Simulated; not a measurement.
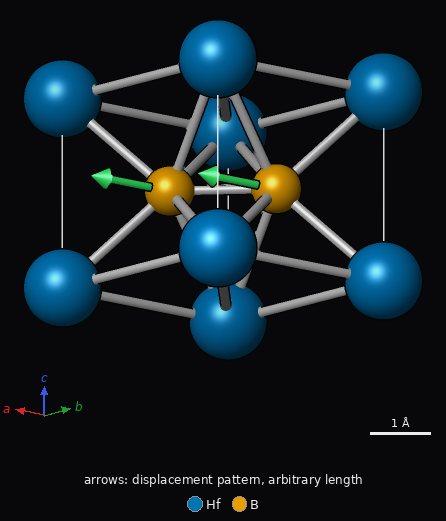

The lowest optical mode of crystalline HfB2, space group P6/mmm (No. 191), at the zone centre. The green arrows give the relative displacements of the atoms. A ball-and-stick model of the cell of the calculation, seen from a free direction.

The calculation used DFT PBE, scalar-relativistic, plane waves, PAW.

The input:
```yaml
crystal:
  lattice:
    - [3.1459702706, -2.9e-09, 0.0]
    - [-1.5729851328, 2.7244901754, 0.0]
    - [0.0, 0.0, 3.4861333876]
  atoms:
    - { symbol: Hf, position: [0.0, 0.0, 0.0] }
    - { symbol: B, position: [0.3333333333, 0.6666666667, 0.5] }
    - { symbol: B, position: [0.6666666667, 0.3333333333, 0.5] }
basis:
  ecutwfc: 420
kpoints:
  mp_grid: { grid: [18, 18, 14] }
hamiltonian:
  xc: pbe
scf:
  occupations: { method: fermi_dirac, width: 0.15 }
output:
  eigenvalues: true
phonons:
  method: dfpt
  eigenvectors: true
  qmesh: [3, 3, 2]
  temperatures: { t_max: 1000, t_step: 100 }
  qpath:
    path:
      - [[0.0, 0.0, 0.0], [0.5, 0.0, 0.0], [0.33333333, 0.33333333, 0.0], [0.0, 0.0, 0.0], [0.0, 0.0, 0.5], [0.5, 0.0, 0.5], [0.33333333, 0.33333333, 0.5], [0.0, 0.0, 0.5]]
      - [[0.5, 0.0, 0.5], [0.5, 0.0, 0.0]]
      - [[0.33333333, 0.33333333, 0.5], [0.33333333, 0.33333333, 0.0]]
    npoints: 8
```

Command:
```bash
dft run input.yaml --threads 1 --pin off --max-ram 2560MiB --backend cpu --events-out ev --progress --plain --runs-dir out
```

The frequencies depend somewhat on the k-mesh and the smearing.

Is this crystal at a minimum with respect to the drawn distortion?

Yes: this softest mode has a real frequency, and so have all others here. That speaks for this wave vector alone: the rest of the zone isn't judged here. This is the E₁u mode (doubly degenerate; one member of the set is drawn) at 436 cm⁻¹, the lowest optical level, infrared-active by symmetry. The B sublattice moves against the Hf sublattice, along a; the kinetic energy is shared as B 89 %, Hf 11 %. In this calculation the crystal has no gap, so free carriers would screen its infrared response.
